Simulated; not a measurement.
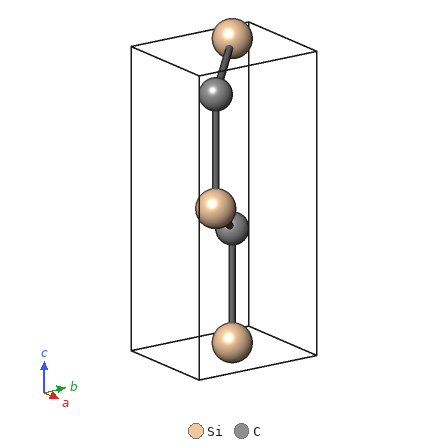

System: SiC, space group P6_3mc (No. 186). The picture shows the cell.

Starting cell:
```xyz
4
Lattice="3.0752 0.0000 0.0000 -1.5376 2.6632 0.0000 0.0000 0.0000 5.0482" Properties=species:S:1:pos:R:3 pbc="T T T"
Si    0.0000    1.7755    0.0232
Si    1.5376    0.8877    2.5473
C     0.0000    1.7755    1.9203
C     1.5376    0.8877    4.4444
```

Calculation: one atom of a crystal moved along a line, all else fixed, by plane-wave density functional theory with PAW datasets, free energies less that of the undisturbed cell, pressure positive in compression; scalar-relativistic. Level: r2SCAN, no spin polarisation.

```json
{"setting": "wave cutoff", "value": "500 eV"}
{"setting": "k mesh", "value": "12×12×6"}
{"setting": "occupations", "value": "Gaussian"}
{"setting": "smearing width", "value": "0.05 eV"}
{"setting": "k shift", "value": "(0, 0, 0) (mesh steps)"}
{"setting": "start", "value": "relaxed"}
{"setting": "moved atom", "value": "3"}
{"setting": "direction", "value": "(0.7071, 0.7071, 0) (Cartesian unit vector)"}
```

What does the calculation give for the energy change, force along the direction (sum over moved atoms), pressure and gap on the k mesh against displacement? The displacement takes the values −0.60, −0.30, 0.00, 0.15, 0.45, 0.60 Å.

The energy rises on both sides of the starting structure, which is therefore the lowest of these points. The energy change is 6.05 eV/cell at displacement −0.60 Å and 2.53 eV/cell at 0.60 Å; the lowest computed point is at displacement 0.00 Å (0.00 eV/cell), and no other minimum shows among the points. The force along the direction (sum over moved atoms) falls from 26.6 eV/Å at displacement −0.60 Å to −7.0 eV/Å at 0.60 Å, and changes sign near 0.00 Å. The pressure goes from 40.4 GPa at displacement −0.60 Å to 16.0 GPa at 0.60 Å, not monotonically, with a low of 0.0 GPa at 0.00 Å. The gap on the k mesh stays open and runs from 1.669 eV at displacement −0.60 Å to 0.692 eV at 0.60 Å, with its largest value, 2.651 eV, at 0.00 Å.

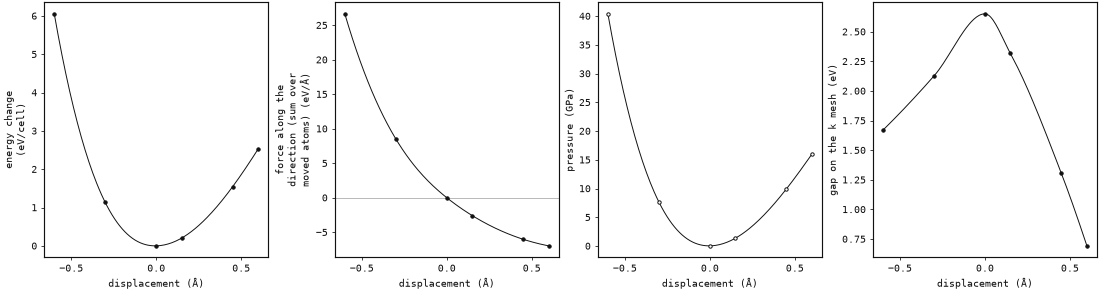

Run times: 6 of the runs behind this (r2SCAN single point; inputs of 4 atoms) took 16 s to 1.8 min of wall time each (median 79 s), on one thread of Intel Xeon at 2.5 GHz (Skylake/Cascade Lake). Launch command: `dft run input.yaml --threads 1 --pin off --max-ram 2560MiB --backend cpu --events-out ev --progress --plain --runs-dir out`. The hosts were shared, and the program was a development build.
